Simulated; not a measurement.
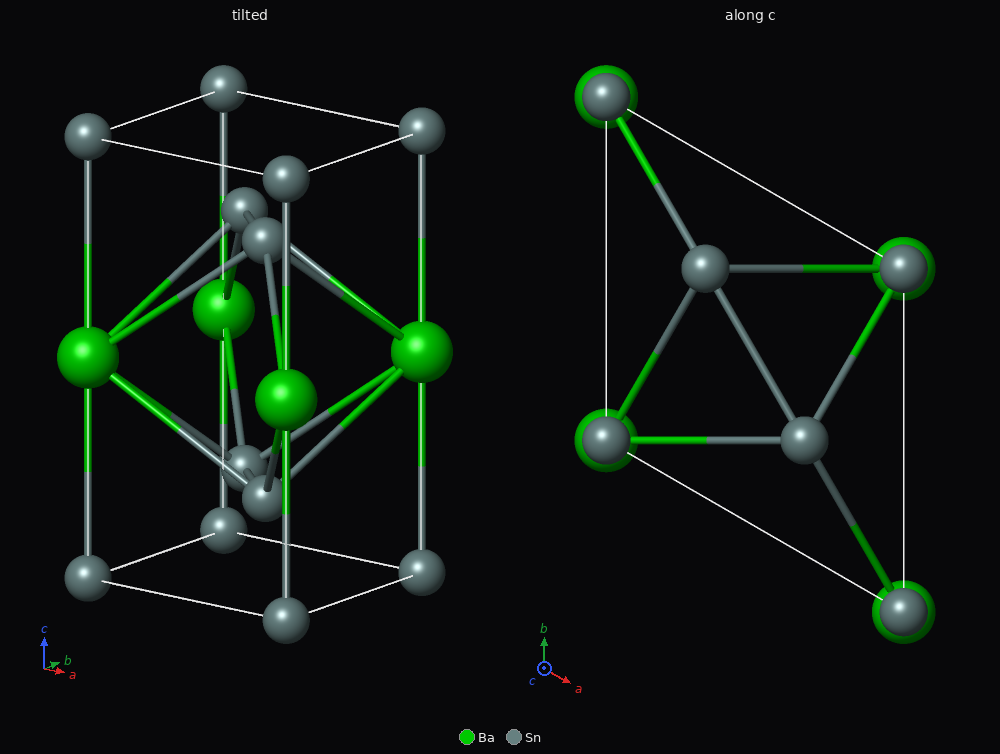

An orthographic ball-and-stick view of the structure, slightly off an axis and along the c axis. Atoms at the boundary of the conventional unit cell (the box) are drawn once for each face, edge or corner they touch.

BaSn₅, space group P6/mmm (No. 191), a = 5.436 Å, b = 5.436 Å, c = 7.235 Å, α = 90.00°, β = 90.00°, γ = 120.00°. Its origin is a structure listed in the Materials Project. Earlier steps of the study may have refined or changed the cell and positions. The program was used for an electronic-structure calculation on it.

This one geometry was computed with an electronic-structure code (DFT, plane waves, PAW) at four levels of theory: PBEsol, PBE with spin-orbit coupling, PBE and r2SCAN.

**Which level gives the highest pressure at this volume, and what does that say about its equilibrium volume?**

Highest: PBE with spin-orbit coupling (0.0 GPa) and PBE (0.0 GPa), which points to the largest equilibrium volume. Lowest, with the smallest volume: PBEsol (-2.4 GPa). Levels within 0.5 GPa of each other can't be told apart.

**How does the band gap change with the level of theory?**

All levels give a metal.

**Collect the results in a table.**

| level | cutoff (eV) | k-mesh of the run's cell | gap (eV) | pressure (GPa) |
| --- | --- | --- | --- | --- |
| PBEsol | 420 | 12×12×6 | metal | -2.4 |
| PBE with spin-orbit coupling | 420 | 12×12×6 | metal | 0.0 |
| PBE | 420 | 12×12×6 | metal | 0.0 |
| r2SCAN | 500 | 12×12×6 | metal | -1.0 |

Gaps are taken on the k-mesh, the band path or extra points of each run.

Wall time of the runs with 6 atoms in the input: PBEsol single point, 1.8 min; PBE single point, 1.8 min; r2SCAN single point, 3 min; PBE single point with spin-orbit coupling, 8.5 min. They ran on 2 threads of Arm Neoverse V1. Launch command: `dft run input.yaml --threads 2 --pin off --max-ram 5120MiB --backend cpu --events-out ev --progress --plain --runs-dir out`. Each time covers all that its run computed. The hosts were shared with other jobs. The program was a development build.
